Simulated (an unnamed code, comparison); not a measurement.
System: LaAlGe (LaPtSi-type tetragonal), space group I4_1md (No. 109).

Calculation (unnamed code): density functional and related methods for the ideal system with static nuclei, beside a published experiment.

measurement temperature 250 K.

The measurement: single-crystal x-ray diffraction; flux-grown crystal.

Settings: LDA: 420 eV, k mesh 12×12×12, own relaxed cell; PBE: 420 eV, k mesh 12×12×12, own relaxed cell; PBE+D3(BJ): 420 eV, k mesh 12×12×12, own relaxed cell; PBEsol: 420 eV, k mesh 12×12×12, own relaxed cell; r2SCAN: 500 eV, k mesh 12×12×12, own relaxed cell.

What does the calculation give for the lattice constant c (I4_1md, standard setting) by several levels of theory beside the measured value? The cases: LDA; PBE; PBE+D3(BJ); PBEsol; r2SCAN.

The measured value is 14.8097 ± 0.0006 Å. About equally near: r2SCAN; PBE; PBEsol. From nearest to farthest: r2SCAN 14.76 (−0.4 %); PBE 14.86 (+0.4 %); PBEsol 14.75 (−0.4 %); PBE+D3(BJ) 14.73 (−0.5 %); LDA 14.61 (−1.3 %) (values in Å). The measurement lies within the span of the levels: LDA falls short and PBE overshoots, the usual pattern of over- and underbinding.

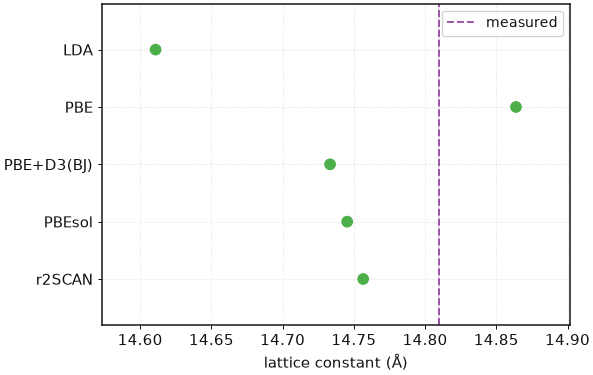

Note: about the measurement: measured at 250 K; about the measurement and the calculation: same cell length in the same setting; measured at 250 K against static nuclei; runs made as convergence tests (coarser mesh, lower cutoff, thinner slab) are left out here.

Notes kept with the whole set of runs made for this paper; some concern runs or levels that aren't shown here:
- Warning in the output of PBE, cutoff lowered to 240 eV probe on 6×6×6, PBE, cutoff lowered to 240 eV relax on 12×12×12, PBE, cutoff lowered to 240 eV tightm on 12×12×12: Warning: basis.ecutwfc = 240 eV is below the records' recommended 420 eV, and the density's cutoff is lower with it unless basis.ecutrho_ratio is high enough to keep the records' density cutoff: compare with a run at a higher cutoff
- Cells, moduli and phonons were computed without spin-orbit coupling.
- The levels marked 'coarse k mesh' or 'cutoff lowered' are unconverged on purpose, to show what the saving costs.
- The runs used are flagged as follows: the cutoff lies below the one recommended for the datasets (PBE, cutoff lowered to 240 eV probe on 6×6×6, PBE, cutoff lowered to 240 eV relax on 12×12×12, PBE, cutoff lowered to 240 eV tightm on 12×12×12).
- The levels differ in their occupations: smearing of 0.15 eV for PBE, coarse k mesh, PBE, cutoff lowered to 240 eV, PBE, PBEsol; smearing of 0.1 eV for LDA, PBE+D3(BJ), r2SCAN.

Timing: 15 of the runs behind this (unnamed code; inputs of 6 atoms) needed 3.8 s to 40 min of wall time each (median 2.1 min), on 1 to 4 threads of various Arm Neoverse and Intel Xeon processors. Of these: PBEsol single point, 3.8 s on 4 threads; PBE single point (2 runs), 5.3 to 17 s each on one thread; LDA cell relaxation, 2.1 min on 4 threads; PBEsol cell relaxation (2 runs), 1.8 to 2.5 min each on 4 threads; r2SCAN cell relaxation, 3.6 min on 4 threads; PBE elastic-constant run (2 runs), 12 to 40 min each on 1 to 4 threads. Launch command of the longest: `dft run input.yaml --threads 4 --pin off --max-ram 10240MiB --backend cpu --events-out ev --progress --plain --runs-dir out`. Each time covers all that its run computed. The hosts were shared, and the unnamed code was a development build.
